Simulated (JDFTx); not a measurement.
**AlCo: 7 runs along one coordinate**

System: AlCo (Pm-3m, 2 atoms in the cell).
Method: Kohn-Sham DFT of a periodic cell, PBE, PseudoDojo-SR-PBE-0.5-standard, spin-polarised (JDFTx 1.7.0 (patched build)).

The 7 runs differ only in the geometry, by an even scaling of the cell at fixed fractional positions. The structure derives from a Materials Project entry.

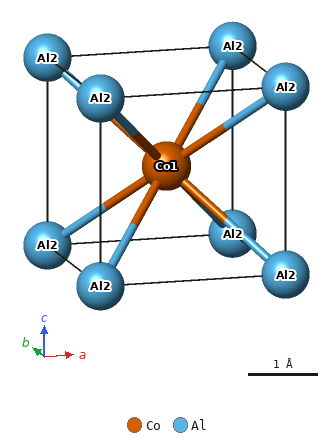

Figure 1. The structure of run 4 (ball-and-stick view of the cell of the calculation, seen slightly off an axis; atoms are numbered from 1 in the order of the input).

## Input of run 4
```
lattice \
    5.3278999018     0.0000000000     0.0000000000 \
    0.0000000000     5.3278999018     0.0000000000 \
    0.0000000000     0.0000000000     5.3278999018
coords-type Lattice
ion Co     0.5000000000     0.5000000000     0.5000000000 1
ion Al     0.0000000000     0.0000000000     0.0000000000 1

ion-species pseudo/Co.upf
ion-species pseudo/Al.upf
elec-cutoff 48 384
elec-ex-corr gga-PBE
kpoint-folding 9 9 9
elec-smearing Fermi 0.0018374661
elec-n-bands 17
spintype z-spin
initial-magnetic-moments Co 2
elec-initial-magnetization 2 no
electronic-SCF nIterations 100 energyDiffThreshold 1e-09
electronic-minimize nIterations 30 energyDiffThreshold 1e-7
forces-output-coords Cartesian

dump-name run.$VAR
dump End Ecomponents EigStats BandEigs Kpoints Forces Stress
```

Command:
```bash
jdftx -c 1 -i AlCo.in -o AlCo.out
```

Lattice vectors (Å) and fractional positions of run 4:
```
   2.819403    0.000000    0.000000
   0.000000    2.819403    0.000000
   0.000000    0.000000    2.819403
Co  0.500000  0.500000  0.500000
Al  0.000000  0.000000  0.000000
```

Run 2 differs from it as follows:
```diff
-    5.3278999018     0.0000000000     0.0000000000 \
-    0.0000000000     5.3278999018     0.0000000000 \
-    0.0000000000     0.0000000000     5.3278999018
+    5.2558924275     0.0000000000     0.0000000000 \
+    0.0000000000     5.2558924275     0.0000000000 \
+    0.0000000000     0.0000000000     5.2558924275
```

## Results, with one run withheld

| run | volume per atom (Å³) | free energy per atom, from the lowest run given (meV) | pressure (GPa) |
| --- | --- | --- | --- |
| 1 | 10.533 | 63.87 | 21.05 |
| 2 | 10.758 | ? | ? |
| 3 | 10.982 | 19.62 | 10.87 |
| 4 | 11.206 | 7.46 | 6.50 |
| 5 | 11.430 | 1.12 | 2.56 |
| 6 | 11.654 | 0.00 | −0.99 |
| 7 | 11.878 | 3.62 | −4.20 |

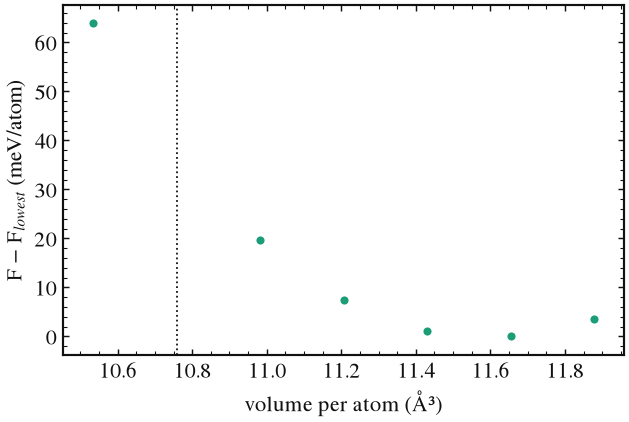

Figure 2. Free energy per atom of the runs given; the dotted line marks run 2.

What should run 2 give?

A cubic polynomial in V^(−2/3) (the Birch–Murnaghan form), fitted to the 6 runs given, misses them by at most 0.01 meV per atom. With x = V^(−2/3) − 0.19899 Å⁻², it reads F = 5.241 + 2894.9 x + 3.8623e+05 x² + 1.0155e+05 x³ (meV per atom). At run 2 it gives 38.14 meV per atom, and the run itself gives 38.18. The slope of the fit gives a pressure −dF/dV of 15.70 GPa there, and the run prints 15.68 GPa. The fit has its minimum at 11.592 Å³ per atom, where V d²F/dV² gives 180 GPa: the bulk modulus at this level, since symmetry fixes the shape and the positions.

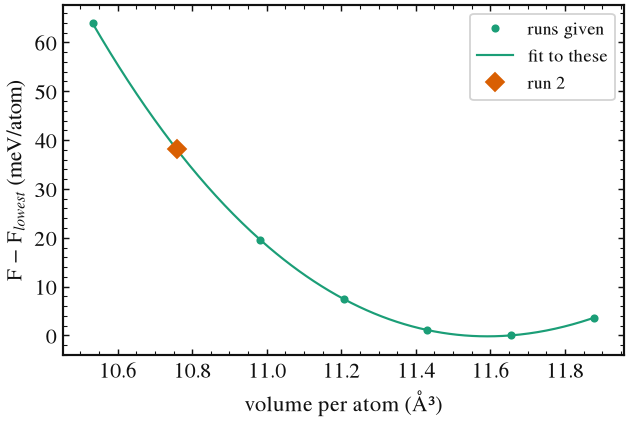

Figure 3. The fit and the withheld run.

## Some lines of the output (run 2)
```
[...]
unit cell volume = 145.191
     Etot =     -144.6201339122887077
        F =     -144.6202753131707937
	HOMO-LUMO gap: +0.006715
	Optical gap  : +0.029001 at state 68 ( [ +0.333333 +0.444444 +0.444444 ] spin -1 )
```

Run times: 7 timed runs behind this (PBE equation of state; inputs of 2 atoms) took 2.5 to 3 min of wall time each (median 2.7 min), on one thread of Arm Neoverse V1. The hosts were shared, so the times are rough.
